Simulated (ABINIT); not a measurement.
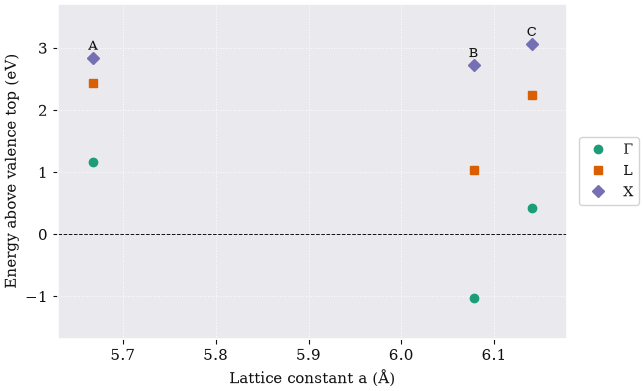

Lowest conduction level at each named k point, counted from the valence-band top at Γ, for three zincblende crystals against the lattice constant, each in its database cell. A negative value at Γ means that the s-like level, then filled, lies under the p-like triplet: the bands are inverted and there is no gap. All by ABINIT with PBEsol, without spin-orbit coupling, no moments; potentials: JTH PAW PBE v2.0.

> Which letter is which compound? They are CdSe, ZnSe and HgSe.

A is ZnSe; B is HgSe; C is CdSe.

> How does the value at Γ change from Zn to Hg?

ZnSe 1.17, CdSe 0.42 and HgSe −1.03 eV: it falls at each step to the heavier element.

| compound | a (Å) | k mesh | Γ (eV) | L (eV) | X (eV) |
| --- | --- | --- | --- | --- | --- |
| ZnSe | 5.668 | 10×10×10 | 1.17 | 2.44 | 2.84 |
| HgSe | 6.078 | 10×10×10 | −1.03 | 1.03 | 2.72 |
| CdSe | 6.141 | 10×10×10 | 0.42 | 2.24 | 3.06 |

The PAW data sets were made with another functional. Spin-orbit coupling is left out, which matters for Hg and Se. LDA, GGA and most meta-GGA functionals understate gaps. The usual form of CdSe is wurtzite, though both occur. The cells aren't all at rest for this functional, so they lie at different pressures.

Cost: 3 timed runs behind this (PBEsol single point; inputs of 2 atoms) took 43 s to 1.9 min of wall time each, on one thread of Arm Neoverse V1 or Arm Neoverse V2. Launch command: `abinit run.abi > log 2>&1`. The hosts were shared with other jobs.
